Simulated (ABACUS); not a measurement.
Electronic-structure run of Mo

The run: band-structure run of Mo (1 atom in the cell). Method and program: Kohn-Sham DFT of a periodic cell, SOGGA, unnamed-code NC PBE, no spin polarisation (ABACUS 3.10.1).

The structure derives from a Materials Project entry. It belongs to a series of runs on one base structure; here: bands on the converged density.

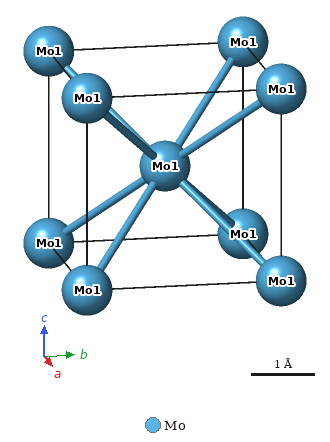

The input geometry (ball-and-stick view of the cell 2 times as large as that of the calculation, set on its symmetry axes, seen slightly off an axis; atoms are numbered from 1 in the order of the input). Near neighbours in the crystal (not all of them lie inside the picture): Mo has 8 Mo at 2.74 Å.

Summary:

```csv
quantity,value
outcome,converged
space group (tolerance 0.01 Å),Im-3m (229)
electrons treated,14
Fermi energy of the self-consistent step,20.984 eV
hardware,"4 threads of AMD EPYC (Zen 5), 16 GiB of memory available, shared host"
wall time,1.4 s (CPU time 5.2 s)
peak memory,0.36 GiB
```

Input file:
```
INPUT_PARAMETERS
suffix              Mo
calculation         nscf
basis_type          pw
pseudo_dir          ./
symmetry            -1
dft_functional      GGA_X_SOGGA+GGA_C_PBE
ecutwfc             81.0
pseudo_rcut         10
nspin               1
nbands              17
ks_solver           dav
smearing_method     fd
smearing_sigma      0.00367493
scf_thr             1e-08
scf_nmax            100
mixing_type         broyden
mixing_beta         0.7
init_chg            file
pw_diag_thr         1e-07
out_band            1
kpar                4
```

File STRU:
```
ATOMIC_SPECIES
Mo 95.9500 Mo.upf

LATTICE_CONSTANT
1.8897261246

LATTICE_VECTORS
-1.5838089719 1.5838089719 1.5838089719
1.5838089719 -1.5838089719 1.5838089719
1.5838089719 1.5838089719 -1.5838089719

ATOMIC_POSITIONS
Direct

Mo
0.0
1
0.0000000000 0.0000000000 0.0000000000 1 1 1
```

File KPT:
```
K_POINTS
8
Line
0.00000000 0.00000000 0.00000000 10 // G
0.50000000 -0.50000000 0.50000000 10 // H
0.00000000 0.00000000 0.50000000 10 // N
0.00000000 0.00000000 0.00000000 10 // G
0.25000000 0.25000000 0.25000000 10 // P
0.50000000 -0.50000000 0.50000000 1 // H
0.25000000 0.25000000 0.25000000 10 // P
0.00000000 0.00000000 0.50000000 1 // N
```

Run as:
```bash
OMP_NUM_THREADS=1 mpirun -np 4 abacus > log
```

What the program printed:
```
ABACUS v3.10.1

               Atomic-orbital Based Ab-initio Computation at UStc

 ------------------------------------------------------------------------------------

 READING GENERAL INFORMATION
                           global_out_dir = OUT.Mo/
                           global_in_card = INPUT
                               pseudo_dir = ./
                              orbital_dir =
                                    DSIZE = 4
                                    GSIZE = 1

 READING UNITCELL INFORMATION
                                    ntype = 1
                  lattice constant (Bohr) = 1.88973
              lattice constant (Angstrom) = 1

 READING ATOM TYPE 1
                               atom label = Mo
                      L=0, number of zeta = 1
                      L=1, number of zeta = 1
                      L=2, number of zeta = 1
             number of atom for this type = 1

                        TOTAL ATOM NUMBER = 1
DIRECT COORDINATES
    atom                   x                   y                   z     mag                  vx                  vy                  vz
taud_Mo1            0.0000000000        0.0000000000        0.0000000000  0.0000        0.0000000000        0.0000000000        0.0000000000

                          Volume (Bohr^3) = 107.242
                             Volume (A^3) = 15.8916

 Lattice vectors: (Cartesian coordinate: in unit of a_0)
             -1.58381            +1.58381            +1.58381
             +1.58381            -1.58381            +1.58381
             +1.58381            +1.58381            -1.58381
 Reciprocal vectors: (Cartesian coordinate: in unit of 2 pi/a_0)
                   +0           +0.315695           +0.315695
            +0.315695                  +0           +0.315695
            +0.315695           +0.315695                  +0
 The esolver type has been set to : ksdft_pw

                PAO radial cut off (Bohr) = 10

 Read in pseudopotential file is Mo.upf
                     pseudopotential type = NC
          exchange-correlation functional = PBE
                 nonlocal core correction = 1
                        valence electrons = 14
                                     lmax = 3
                           number of zeta = 4
                     number of projectors = 7
                           L of projector = 0
                           L of projector = 0
                           L of projector = 1
                           L of projector = 1
                           L of projector = 2
                           L of projector = 2
                           L of projector = 3
 XC functional updated to : GGA_X_SOGGA+GGA_C_PBE
          exchange-correlation functional = GGA_X_SOGGA+GGA_C_PBE
     initial pseudo atomic orbital number = 10

 SETUP THE ELECTRONS NUMBER
            electron number of element Mo = 14
      total electron number of element Mo = 14
            AUTOSET number of electrons:  = 14
                           occupied bands = 7
                                   NBANDS = 17
                                   NLOCAL = 9

%%%%%%%%%%%%%%%%%%%%%%%%%%%%%%%%%%%%%%%%%%%%%%%%%%%%%%%%%%%%%%%%%%%%%%%%%%%%%%%%%%%%%%%%%%%%%%%%%%%%%%%%%%
 Warning: the number of valence electrons in pseudopotential > 6 for Mo: [Kr] 4d5 5s1
 Pseudopotentials with additional electrons can yield (more) accurate outcomes, but may be less efficient.
 If you're confident that your chosen pseudopotential is appropriate, you can safely ignore this warning.
%%%%%%%%%%%%%%%%%%%%%%%%%%%%%%%%%%%%%%%%%%%%%%%%%%%%%%%%%%%%%%%%%%%%%%%%%%%%%%%%%%%%%%%%%%%%%%%%%%%%%%%%%%

 SETUP THE PLANE WAVE BASIS
 energy cutoff for charge/potential (unit:Ry) = 324
            fft grid for charge/potential = [ 30, 30, 30 ]
                        fft grid division = [ 1, 1, 1 ]
        big fft grid for charge/potential = [ 30, 30, 30 ]
                                     nbxx = 27000
                                     nrxx = 27000

 SETUP PLANE WAVES FOR CHARGE/POTENTIAL
                    number of plane waves = 10641
                         number of sticks = 657

 PARALLEL PW FOR CHARGE/POTENTIAL
     PROC   COLUMNS(POT)             PW
        1            657          10641
 --------------- sum -------------------
        1            657          10641
                            number of |g| = 137
                                  max |g| = 29.301
                                  min |g| = 0

----------- Double Check Mixing Parameters Begin ------------
mixing_type: broyden
mixing_beta: 0.7
mixing_gg0: 1
mixing_gg0_min: 0.1
mixing_ndim: 8
----------- Double Check Mixing Parameters End ------------

 SETUP K-POINTS
                                    nspin = 1
                                   nkstot = 62
K-POINTS DIRECT COORDINATES
 KPOINTS    DIRECT_X    DIRECT_Y    DIRECT_Z  WEIGHT
       1  0.00000000  0.00000000  0.00000000  1.0000
       2  0.05000000 -0.05000000  0.05000000  1.0000
       3  0.10000000 -0.10000000  0.10000000  1.0000
       4  0.15000000 -0.15000000  0.15000000  1.0000
       5  0.20000000 -0.20000000  0.20000000  1.0000
       6  0.25000000 -0.25000000  0.25000000  1.0000
       7  0.30000000 -0.30000000  0.30000000  1.0000
       8  0.35000000 -0.35000000  0.35000000  1.0000
       9  0.40000000 -0.40000000  0.40000000  1.0000
      10  0.45000000 -0.45000000  0.45000000  1.0000
      11  0.50000000 -0.50000000  0.50000000  1.0000
      12  0.45000000 -0.45000000  0.50000000  1.0000
      13  0.40000000 -0.40000000  0.50000000  1.0000
      14  0.35000000 -0.35000000  0.50000000  1.0000
      15  0.30000000 -0.30000000  0.50000000  1.0000
      16  0.25000000 -0.25000000  0.50000000  1.0000
      17  0.20000000 -0.20000000  0.50000000  1.0000
      18  0.15000000 -0.15000000  0.50000000  1.0000
      19  0.10000000 -0.10000000  0.50000000  1.0000
      20  0.05000000 -0.05000000  0.50000000  1.0000
      21  0.00000000  0.00000000  0.50000000  1.0000
      22  0.00000000  0.00000000  0.45000000  1.0000
      23  0.00000000  0.00000000  0.40000000  1.0000
      24  0.00000000  0.00000000  0.35000000  1.0000
      25  0.00000000  0.00000000  0.30000000  1.0000
      26  0.00000000  0.00000000  0.25000000  1.0000
      27  0.00000000  0.00000000  0.20000000  1.0000
      28  0.00000000  0.00000000  0.15000000  1.0000
      29  0.00000000  0.00000000  0.10000000  1.0000
      30  0.00000000  0.00000000  0.05000000  1.0000
[... 32 further k points ...]

           k-point number in this process = 16
       minimum distributed K point number = 15

[... K-POINTS CARTESIAN COORDINATES: 16 rows ...]

[... K-POINTS DIRECT COORDINATES: 16 rows ...]

 SETUP PLANE WAVES FOR WAVE FUNCTIONS
     energy cutoff for wavefunc (unit:Ry) = 81
              fft grid for wave functions = [ 30, 30, 30 ]
                    number of plane waves = 1865
                         number of sticks = 205

 PARALLEL PW FOR WAVE FUNCTIONS
     PROC   COLUMNS(POT)             PW
        1            205           1865
 --------------- sum -------------------
        1            205           1865

 SETUP NONLOCAL PSEUDOPOTENTIALS IN PLANE WAVE BASIS
 Mo non-local projectors:
 projector 1 L=0
 projector 2 L=0
 projector 3 L=1
 projector 4 L=1
 projector 5 L=2
 projector 6 L=2
 projector 7 L=3
      TOTAL NUMBER OF NONLOCAL PROJECTORS = 25

 Init Non-Local PseudoPotential table :
 Init Non-Local-Pseudopotential done.

                                     npwx = 1337

 Make real space PAO into reciprocal space.
       max mesh points in Pseudopotential = 1001
     dq(describe PAO in reciprocal space) = 0.01
                                    max q = 1084

 number of pseudo atomic orbitals for Mo is 4
WARNING: norm of atomic wavefunction # 3 of atomic type Mo is 0.999963, renormalized
WARNING: norm of atomic wavefunction # 4 of atomic type Mo is 0.999468, renormalized

 -------------------------------------------
 NONSELF-CONSISTENT
 -------------------------------------------
                                 init_chg = file
 try to read charge from file
 Read in the charge density: OUT.Mo//Mo-CHARGE-DENSITY.restart

 PW ALGORITHM --------------- ION=   1  ELEC=   1--------------------------------
 k(1/62) Iter steps (avg)=15 threshold=1e-07
 k(2/62) Iter steps (avg)=18 threshold=1e-07
 k(3/62) Iter steps (avg)=15 threshold=1e-07
 k(4/62) Iter steps (avg)=17 threshold=1e-07
 k(5/62) Iter steps (avg)=17 threshold=1e-07
 k(6/62) Iter steps (avg)=14 threshold=1e-07
 k(7/62) Iter steps (avg)=21 threshold=1e-07
 k(8/62) Iter steps (avg)=15 threshold=1e-07
 k(9/62) Iter steps (avg)=17 threshold=1e-07
 k(10/62) Iter steps (avg)=25 threshold=1e-07
 k(11/62) Iter steps (avg)=15 threshold=1e-07
 k(12/62) Iter steps (avg)=31 threshold=1e-07
 k(13/62) Iter steps (avg)=24 threshold=1e-07
 k(14/62) Iter steps (avg)=20 threshold=1e-07
 k(15/62) Iter steps (avg)=17 threshold=1e-07
 k(16/62) Iter steps (avg)=16 threshold=1e-07
[... levels at 16 k points of this process ...]

 Density error is 0.00000000000
                          Error Threshold = 1.00000000000e-07
----------------------------------------------------------
     Energy           Rydberg                 eV
----------------------------------------------------------
 E_KohnSham     -140.3029844498      -1908.9200349224
 E_KS(sigma->0) -140.3027282606      -1908.9165492899
 E_Harris       -140.3029844498      -1908.9200349224
 E_band         -4.2172865318        -57.3791269317
 E_one_elec     -18.6526815495       -253.7827520527
 E_Hartree      17.8201167045        242.4551262057
 E_xc           -20.3088561139       -276.3161630118
 E_Ewald        -119.1610511124      -1621.2692747985
 E_entropy(-TS) -0.0005123783        -0.0069712650
 E_descf        0.0000000000         0.0000000000
 E_exx          0.0000000000         0.0000000000
 E_Fermi        1.5590227670         21.2115929434
----------------------------------------------------------

 charge density convergence is achieved
 final etot is -1908.9200349 eV
 EFERMI = 21.211592943 eV

 STATE ENERGY(eV) AND OCCUPATIONS    NSPIN == 1
 1/16 kpoint (Cartesian) = 0.0000 0.0000 0.0000 (1289 pws)
       1       -40.2290      0.0322581
       2       -13.5449      0.0322581
       3       -13.5449      0.0322581
       4       -13.5449      0.0322581
       5        13.6076      0.0322581
       6        19.5792      0.0322581
       7        19.5792      0.0322581
       8        19.5792      0.0322581
       9        22.5305    1.13025e-13
      10        22.5305    1.13024e-13
      11        35.4491        0.00000
      12        35.4491        0.00000
      13        35.4491        0.00000
      14        46.8858        0.00000
      15        46.8858        0.00000
      16        49.9192        0.00000
      17        49.9192        0.00000

 2/16 kpoint (Cartesian) = 0.0000 0.031569 0.0000 (1333 pws)
       1       -40.2170      0.0322581
       2       -13.5938      0.0322581
       3       -13.5668      0.0322581
       4       -13.5668      0.0322581
       5        13.8258      0.0322581
       6        19.5643      0.0322581
       7        19.5643      0.0322581
       8        19.6752      0.0322581
       9        22.2406    3.72297e-11
      10        22.6319    1.48596e-14
      11        35.6916        0.00000
      12        35.8120        0.00000
      13        35.8120        0.00000
      14        44.5674        0.00000
      15        47.2716        0.00000
      16        49.7169        0.00000
      17        49.7169        0.00000

 3/16 kpoint (Cartesian) = 0.0000 0.063139 0.0000 (1329 pws)
       1       -40.1826      0.0322581
       2       -13.7272      0.0322581
       3       -13.6307      0.0322581
       4       -13.6307      0.0322581
       5        14.4439      0.0322581
       6        19.5522      0.0322581
       7        19.5522      0.0322581
       8        19.9597      0.0322581
       9        21.4725    0.000173888
      10        22.9157    5.09077e-17
      11        36.3174        0.00000
      12        36.8391        0.00000
      13        36.8391        0.00000
      14        41.3379        0.00000
      15        48.4199        0.00000
      16        48.8475        0.00000
      17        48.8475        0.00000

 4/16 kpoint (Cartesian) = 0.0000 0.094708 0.0000 (1337 pws)
       1       -40.1303      0.0322581
       2       -13.9111      0.0322581
       3       -13.7311      0.0322581
       4       -13.7311      0.0322581
       5        15.3500      0.0322581
       6        19.6196      0.0322581
       7        19.6196      0.0322581
       8        20.4218      0.0322581
       9        20.4365      0.0322581
      10        23.3181    1.62813e-20
      11        37.1303        0.00000
      12        38.3205        0.00000
      13        38.3205        0.00000
      14        38.5379        0.00000
      15        47.1404        0.00000
      16        47.1404        0.00000
      17        50.2835        0.00000

 5/16 kpoint (Cartesian) = 0.0000 0.12628 0.0000 (1325 pws)
       1       -40.0664      0.0322581
       2       -14.1039      0.0322581
       3       -13.8590      0.0322581
       4       -13.8590      0.0322581
       5        16.3399      0.0322581
       6        19.3210      0.0322581
       7        19.8472      0.0322581
       8        19.8472      0.0322581
       9        21.0413      0.0312213
      10        23.7524    2.75215e-24
      11        36.5933        0.00000
      12        37.9863        0.00000
      13        39.6258        0.00000
      14        39.6258        0.00000
      15        45.5371        0.00000
      16        45.5371        0.00000
      17        50.8391        0.00000

 6/16 kpoint (Cartesian) = 0.0000 0.15785 0.0000 (1333 pws)
       1       -39.9985      0.0322581
       2       -14.2694      0.0322581
       3       -14.0025      0.0322581
       4       -14.0025      0.0322581
       5        17.0888      0.0322581
       6        18.2531      0.0322581
       7        20.2945      0.0322581
       8        20.2945      0.0322581
       9        21.7860    3.30607e-07
      10        24.2350    1.76963e-28
      11        35.8081        0.00000
      12        38.8167        0.00000
      13        39.1635        0.00000
      14        39.1635        0.00000
      15        45.9394        0.00000
      16        45.9394        0.00000
      17        49.0720        0.00000

[... levels at 10 further k points ...]

 --------------------------------------------
 !FINAL_ETOT_IS -1908.920034922416 eV
 --------------------------------------------

 Output bands in file: OUT.Mo/BANDS_1.dat
```

Standard output:
```
ABACUS v3.10.1

               Atomic-orbital Based Ab-initio Computation at UStc

 4,OpenMP thread number: 1,Total thread number: 4,Local thread limit: 96

 dft_functional readin is: GGA_X_SOGGA+GGA_C_PBE
 dft_functional in pseudopot file is: PBE
 Please make sure this is what you need

%%%%%%%%%%%%%%%%%%%%%%%%%%%%%%%%%%%%%%%%%%%%%%%%%%%%%%%%%%%%%%%%%%%%%%%%%%%%%%%%%%%%%%%%%%%%%%%%%%%%%%%%%
 Warning: the number of valence electrons in pseudopotential > 6 for Mo: [Kr] 4d5 5s1
 Pseudopotentials with additional electrons can yield (more) accurate outcomes, but may be less efficient.
 If you're confident that your chosen pseudopotential is appropriate, you can safely ignore this warning.
%%%%%%%%%%%%%%%%%%%%%%%%%%%%%%%%%%%%%%%%%%%%%%%%%%%%%%%%%%%%%%%%%%%%%%%%%%%%%%%%%%%%%%%%%%%%%%%%%%%%%%%%%

 UNIFORM GRID DIM        : 30 * 30 * 30
 UNIFORM GRID DIM(BIG)   : 30 * 30 * 30
func,idGGA_X_SOGGA 150
func,idGGA_C_PBE 130
 ---------------------------------------------------------
 ---------------------------------------------------------
 SPIN    KPOINTS         PROCESSORS  THREADS
 1       62              4           4
 ---------------------------------------------------------
 Use plane wave basis
 ---------------------------------------------------------
 ELEMENT NATOM       XC
 Mo      1
 ---------------------------------------------------------
 Initial plane wave basis and FFT box
 ---------------------------------------------------------
 -------------------------------------------
 NONSELF-CONSISTENT :
 -------------------------------------------
 START CHARGE      : file
 ITER       ETOT/eV          EDIFF/eV         DRHO     TIME/s
 DA1     -1.90892003e+03   0.00000000e+00   0.0000e+00   1.09
```
